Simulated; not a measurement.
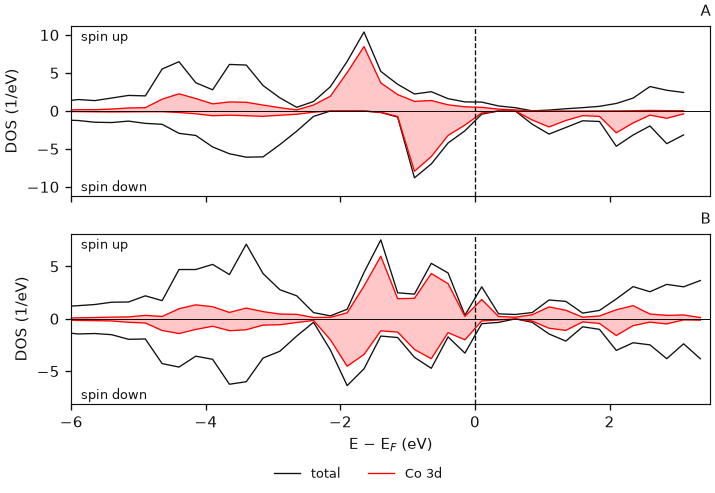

Spin-resolved densities of states of BaCoS2, space group P4/nmm (No. 129), 8 atoms in the cell, a database entry, rescaled, cell charge −1 e, in two magnetic states on the same cell (spin down negative; each from its own Fermi level). Level of theory: DFT with r2SCAN, PAW plane waves, spin-polarised, 5×5×3 k mesh, 500 eV cutoff, Gaussian smearing of 0.049 eV.

> Which panel is which state: ferrimagnetic and ferromagnetic?

A is ferromagnetic (net moment 3.4 μB, local moments 3.8 μB in all, metal); B is ferrimagnetic (net moment 0.7 μB, local moments 4.0 μB in all, metal). Unequal spin channels mark a net moment; equal ones mean that moments cancel or are absent.

> Which of these states is lowest in energy?

The two lowest lie within 5 meV an atom, the ferromagnetic one lower, which is too close to call at this level.

The cell carries a charge of -1 e on a uniform background.

Of two timed runs behind this (inputs of 8 atoms), the shorter took 2.1 min of wall time and the longer 4 min, on one thread (processor not recorded). The program was a development build.
